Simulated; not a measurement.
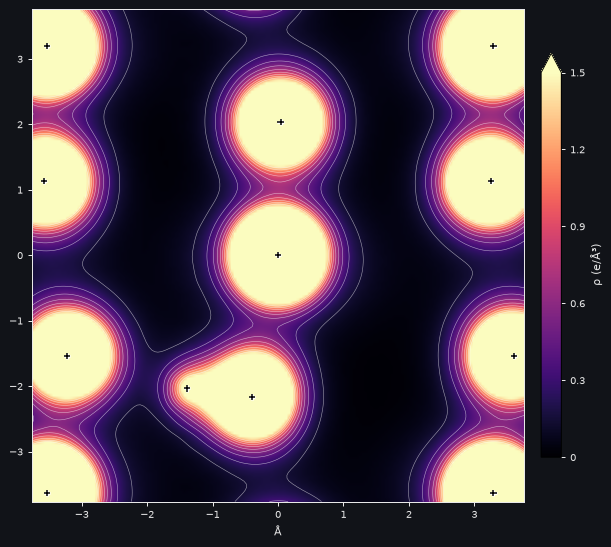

The valence pseudo-density on a plane through atoms (crosses mark nuclei in the plane).

Computed with DFT PBE, scalar-relativistic, plane waves, PAW.

Candidates:
A. NiO₂, a = 2.82 Å, b = 2.82 Å, c = 15.97 Å, α = 90.11°, β = 89.89°, γ = 120.00°. Space group C2/m; computed without spin polarisation.
B. Sn₈HO₁₆ (cell with a defect), a = 6.83 Å, b = 6.83 Å, c = 8.08 Å, α = 115.00°, β = 115.00°, γ = 90.00°. The program warned that a starting moment wasn't kept; spin-polarised, but the moments vanished.

Question: Which candidate gave the map?

Answer: Candidate B: Sn₈HO₁₆ on the (001) plane of the calculation cell, which holds Sn, O and H. O–H (1.00 Å): the density is about 3.6 e/Å³ at the midpoint. Sn–O (2.04 Å): the density is about 0.69 e/Å³ at the midpoint.

Wall time of the runs: PBE cell relaxation (3 atoms), 61 s on 4 threads of Arm Neoverse V1; PBE relaxation (25 atoms), 17 min on 4 threads of AMD EPYC 7R43 (Zen 3). This isn't a like-for-like benchmark. The hosts were shared, and the program was a development build.
